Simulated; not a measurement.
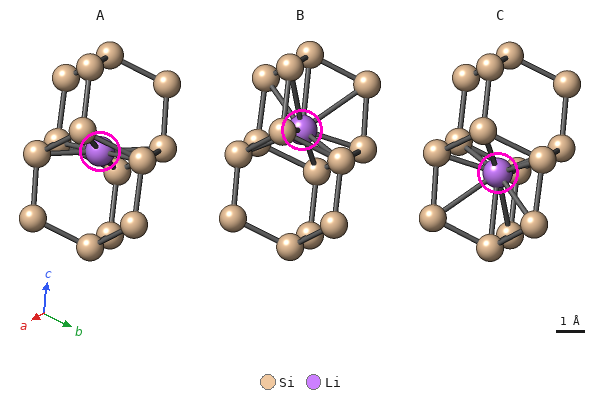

3 geometries from a converged minimum-energy path of a defect cell of composition LiSi32 (cell charge +1) (33 atoms in the cell), shuffled. Style: ball-and-stick. Shown: the atoms within 4.2 Å of the middle of the path, slightly off an axis. The moving atom is ringed, with any periodic copies. Bonds to atoms that aren't drawn are left out.

All numbers below come from an electronic-structure code, DFT PBEsol, scalar-relativistic, plane waves, PAW. Settings: plane-wave cutoff 420 eV; k-point mesh 2 × 2 × 2; Gaussian smearing 0.02 eV; 5 movable images; climbing image.

> One of them is the converged climbing image. Which?

A. In order along the path, whose images run from 0 to 6: C (image 1, +0.18 eV), A (image 3, +0.66 eV), B (image 5, +0.18 eV). The Li atom travels furthest, 2.35 Å from end to end, along +c, on a straight line. At the highest image its nearest neighbour (Si) is 2.35 Å away, against 2.44 Å at the start, and the surrounding atoms stand up to 0.05 Å off the mean of their end positions.

Limits of the set-up: the cell is charged, on a uniform background, and energies carry no finite-size correction.

The run took 76 s on 8 threads of Intel(R) Xeon(R) Platinum 8375C CPU @ 2.90GHz (Ice Lake), on a shared host, peak memory 3 GiB.
